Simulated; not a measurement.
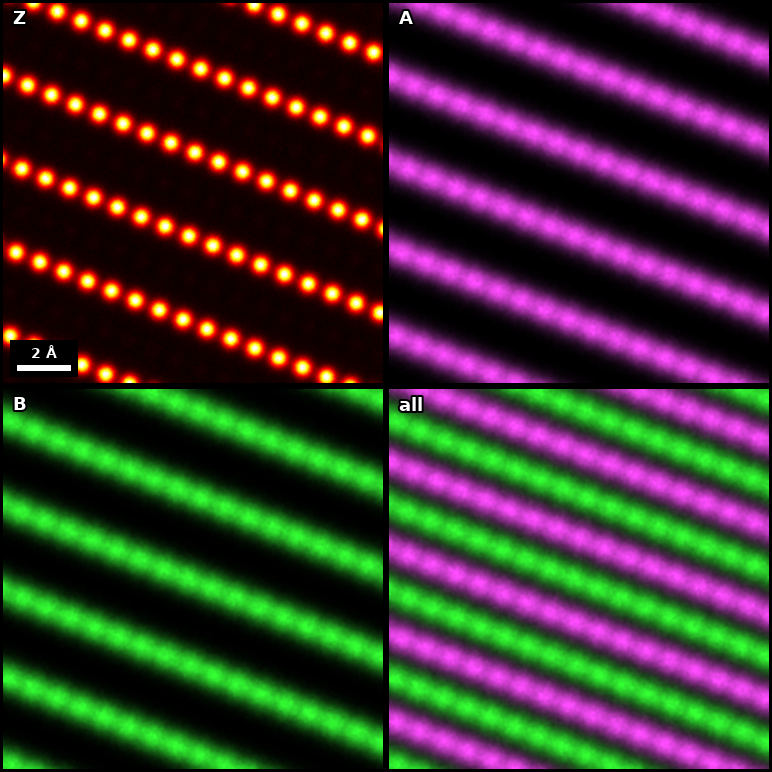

TaN (P6_3/mmc, No. 194) along [310]. Panel Z: The image is simulated as a sum over atoms of Z^1.7, blurred by a 0.50 Å probe (no channelling). The probe carries 15 % of its weight in a tail 2.5 times as wide. Shot noise was added. The other panels are simulated element maps (the number of atoms of one element along the beam, blurred by 0.9 Å, with counting noise; each on its own scale, no channelling); the last overlays them. Structure used: coordinates from a relaxation with the program, DFT PBE, scalar-relativistic, plane waves, PAW.

Space group P6_3/mmc (No. 194). a = 2.917 Å, b = 2.917 Å, c = 5.915 Å, α = 90.00°, β = 90.00°, γ = 120.00°
```csv
atom,site,symmetry,x,y,z
Ta,2a,-3m.,0.0000,0.0000,0.5000
N,2d,-6m2,0.3333,0.6667,0.7500
```

Which element does each lettered map show?

A: Ta, B: N. The projected cell (0.95 × 5.91 Å, 90°) holds 4 columns: 2 of Ta and 2 of N. No column is shared by two of the mapped elements.

Timing: the PBE cell relaxation behind this (8 atoms in its input) needed 37 s (wall time) on one thread of Intel Xeon Platinum 8488C (Sapphire Rapids), with a peak memory of 0.67 GiB. The host was shared, and the program was a development build.
